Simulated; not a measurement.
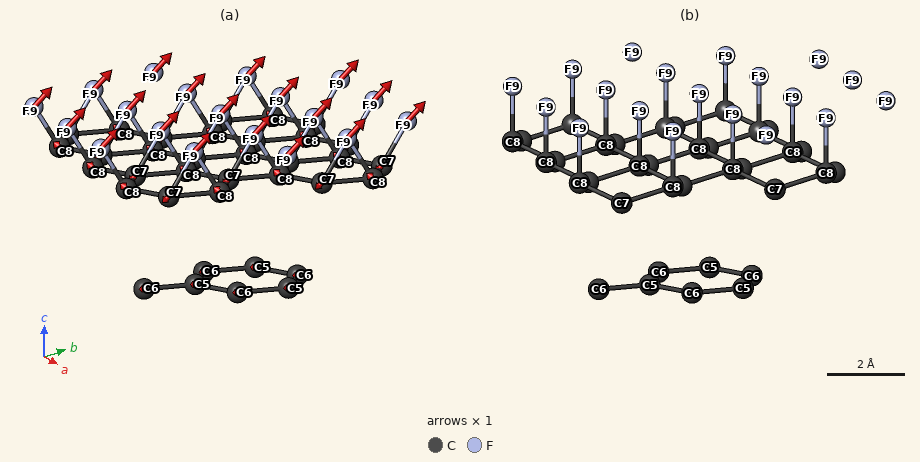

The structure of a slab of composition C8F (cut from the P6_3/mmc phase) before (left) and after (right) a constrained relaxation, at one scale. The red arrows give the displacements, at their true length.

The picture is a ball-and-stick view of the atoms within 5.0 Å of the atom that moves most (axes of the 2 × 3 repeat of the cell, outlined in the plane, without the vacuum), seen slightly off an axis.

Case: F put at a bridge C-C site. The slab is the (0 0 1) face of C with F on it. 4 atoms are held fixed.

These are results of DFT PBE+D3(BJ), scalar-relativistic, plane waves, PAW, not measurements.

Input file:
```yaml
crystal:
  lattice:
    - [2.464979667, 0.0, 0.0]
    - [-1.2324898335, 2.1347350114, 0.0]
    - [0.0, 0.0, 29.1076495408]
  atoms:
    - { symbol: C, position: [0.0, 0.0, 0.2920194646] }
    - { symbol: C, position: [0.6666666667, 0.3333333333, 0.2920194566] }
    - { symbol: C, position: [0.0, 0.0, 0.4077696707] }
    - { symbol: C, position: [0.3333333333, 0.6666666667, 0.4077696627] }
    - { symbol: C, position: [0.0, 0.0, 0.5235198769] }
    - { symbol: C, position: [0.6666666667, 0.3333333333, 0.5235198689] }
    - { symbol: C, position: [0.0, 0.0, 0.6392700831] }
    - { symbol: C, position: [0.3333333333, 0.6666666667, 0.6392700751] }
    - { symbol: F, position: [0.1666666667, 0.3333333333, 0.6784350455] }
basis:
  ecutwfc: 420
kpoints:
  mp_grid: { grid: [12, 12, 1] }
hamiltonian:
  xc: pbe
  dispersion: d3bj
scf:
  occupations: { method: gaussian, width: 0.1 }
output:
  forces: true
  eigenvalues: true
  write_density: true
  write_potential: true
  elf: true
  volumetric_format: npy
relax:
  adjacent_minimum: "off"
  f_tol: 0.03
  max_steps: 70
  constraints: [{ sites: [0, 1, 2, 3] }]
efield:
  axis: 3
  dipole_correction: true
  ramp_width: 0.04
```

Run as
```bash
dft run input.yaml --threads 2 --pin off --max-ram 5120MiB --backend cpu --events-out ev --progress --plain --runs-dir out
```

Question: Describe what moved and what it gained.

Answer: The largest move is that of F9, 0.72 Å at 46° to the normal (+c side). By element the largest moves are F 0.72 Å, C 0.25 Å. The cell doesn't change. Some distances before and after: C7–F9 1.344 → 2.292 Å, C8–F9 1.344 → 1.478 Å, C7–C8 1.423 → 1.458 Å. Near contacts open, among them: C7–F9 (1.34 → 2.29 Å). Among the angles between lasting bonds that change: C7–C8–F9 58.0° → 102.6°, C8–C7–C8 120.0° → 115.4°, C7–C8–F9 105.4° → 102.6°. Over 14 accepted moves (16 points after the start) the energy falls by 4.803 eV per cell of the calculation. The largest force component goes from 20 to 0.015 eV/Å. 2 steps only repeated the SCF at the same geometry. The forces were under the threshold at step 10 (counted from 0), but the run went on from there. The run may lie on a higher electronic state than the lowest, so the end point isn't shown to be the ground-state structure. Cost: 3.5 min on 2 threads of Arm Neoverse V2 (shared host), peak memory 0.47 GiB.

Limits of the set-up: the cell has an odd number of electrons but was run without spin polarisation; the periodic images lie only 2.5 Å apart, so the values are limited by the cell's size.
